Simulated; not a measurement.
Input file:

```
crystal:
  lattice:
    - [5.4423572611, 5.4423572611, 5.4423572611]
    - [-5.4423572611, 5.4423572611, -5.4423572611]
    - [-5.4423572611, -5.4423572611, 5.4423572611]
  atoms:
    - { symbol: K, position: [0.5, 0.25, 0.25], spin: 0.2 }
    - { symbol: Zn, position: [0.5, 0.0, 0.5] }
    - { symbol: Zn, position: [0.75, 0.0, 0.25] }
    - { symbol: Zn, position: [0.5, 0.75, 0.75] }
    - { symbol: Zn, position: [0.75, 0.75, 0.5] }
    - { symbol: Zn, position: [0.0, 0.75, 0.25] }
    - { symbol: Zn, position: [0.5, 0.5, 0.0] }
    - { symbol: Zn, position: [0.75, 0.5, 0.75] }
    - { symbol: Zn, position: [0.0, 0.5, 0.5] }
    - { symbol: Zn, position: [0.25, 0.5, 0.25] }
    - { symbol: Zn, position: [0.75, 0.25, 0.0] }
    - { symbol: Zn, position: [0.0, 0.25, 0.75] }
    - { symbol: Zn, position: [0.25, 0.25, 0.5] }
    - { symbol: Zn, position: [0.0, 0.0, 0.0] }
    - { symbol: Zn, position: [0.25, 0.0, 0.75] }
    - { symbol: Zn, position: [0.25, 0.75, 0.0] }
    - { symbol: S, position: [0.25, 0.0, 0.0], spin: 0.2 }
    - { symbol: S, position: [0.25, 0.75, 0.25] }
    - { symbol: S, position: [0.5, 0.75, 0.0] }
    - { symbol: S, position: [0.25, 0.5, 0.5] }
    - { symbol: S, position: [0.5, 0.5, 0.25], spin: 0.2 }
    - { symbol: S, position: [0.75, 0.5, 0.0] }
    - { symbol: S, position: [0.25, 0.25, 0.75] }
    - { symbol: S, position: [0.5, 0.25, 0.5], spin: 0.2 }
    - { symbol: S, position: [0.75, 0.25, 0.25], spin: 0.2 }
    - { symbol: S, position: [0.0, 0.25, 0.0] }
    - { symbol: S, position: [0.5, 0.0, 0.75] }
    - { symbol: S, position: [0.75, 0.0, 0.5] }
    - { symbol: S, position: [0.0, 0.0, 0.25] }
    - { symbol: S, position: [0.75, 0.75, 0.75] }
    - { symbol: S, position: [0.0, 0.75, 0.5] }
    - { symbol: S, position: [0.0, 0.5, 0.75] }
  host:
    lattice:
      - [0.0, 2.7211786305, 2.7211786305]
      - [2.7211786305, 0.0, 2.7211786305]
      - [2.7211786305, 2.7211786305, 0.0]
    atoms:
      - { symbol: Zn, position: [0.0, 0.0, 0.0] }
      - { symbol: S, position: [0.25, 0.25, 0.25] }
basis:
  ecutwfc: 420
  xc_grid: 2
kpoints:
  mp_grid: { grid: [2, 2, 2], shift: [0.5, 0.5, 0.5] }
hamiltonian:
  xc: pbe
scf:
  occupations: { method: gaussian, width: 0.02 }
  lower_state_search: "off"
output:
  forces: true
  stress: false
  eigenvalues: true
  populations: true
  charged_corrections:
    defect_position: [0.5, 0.25, 0.25]
    epsilon: [[9.3731, 0.0, 0.0], [0.0, 9.3731, 0.0], [0.0, 0.0, 9.3731]]
  write_density: true
  write_potential: true
  elf: true
  volumetric_format: npy
magnetization:
  spin_polarized: true
relax:
  adjacent_minimum: "off"
  f_tol: 0.03
  max_steps: 40
```

Run with:

```sh
dft run input.yaml --threads 8 --pin off --max-ram 16384MiB --backend cpu --events-out ev --progress --plain --runs-dir out
```

The fields are those of the run's last geometry, not of the input's.

Spin-polarised.

Theory: DFT PBE, scalar-relativistic, plane waves, PAW.

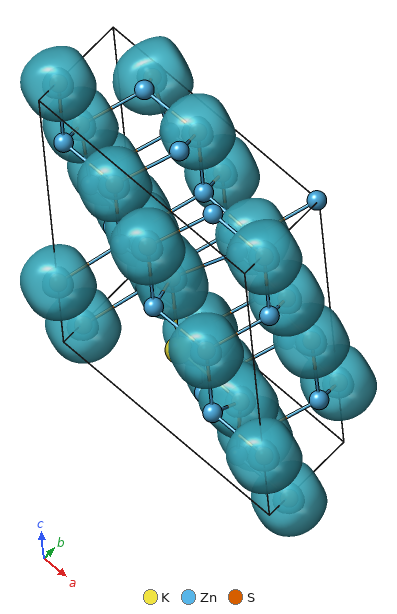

KZn₁₅S₁₆ (cell with a defect). Isosurface of the electron localisation function at 0.65 (cyan), seen slightly off an axis. Only the valence region is drawn (cores and ρ < 0.01 e/Å³ removed). Sticks mark near contacts.

Core electrons are frozen (PAW), and the valence fields are smoothed inside the atomic spheres.

**Describe the localisation domains.**

The surface consists of 16 regions wrapped around S (the valence shell of each), counted in one cell of 32 atoms. Any copies at cell faces, edges or corners count once. Profiles from the grid: Zn–S (2.29 Å): the ELF peaks at about 0.90 in the valence shell of S, 0.9 Å from its nucleus, and is about 0.55 at the midpoint. K–S (2.81 Å): the ELF peaks at about 0.90 in the valence shell of S, 0.9 Å from its nucleus, and drops to about 0.05 between the two atoms (no localised pair shows between them).

Cost: the PBE relaxation behind this (32 atoms in its input) needed 1.7 min on 8 threads of Arm Neoverse V1, with a peak memory of 2.4 GiB. The machine was shared, and the program was a development build.
